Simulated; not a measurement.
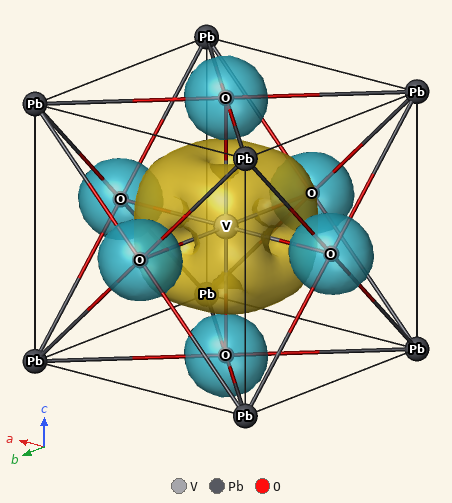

*VPbO₃. Isosurfaces of the spin density at +0.015 (yellow) and −0.015 e/Å³ (cyan), seen at an oblique angle. Sticks mark near contacts.*

Space group Pm-3m; spin-polarised.

Theory: DFT r2SCAN, scalar-relativistic, plane waves, PAW.

In a PAW calculation such maps are meaningful between the atoms, not at the nuclei.

Where is the spin, and how is it ordered?

Answer. The spin density sits on V: +0.9 μB in one cell of 5 atoms: parallel moments, as they must be, since the calculation's own cell holds one magnetic site. The cell of the calculation (5 atoms) carries 1.0 μB of net spin moment.

Cost: the r2SCAN cell relaxation behind this (5 atoms in its input) took 96 s on one thread of Arm Neoverse V2, with a peak memory of 0.6 GiB. The host was shared with other jobs. The program was a development build.
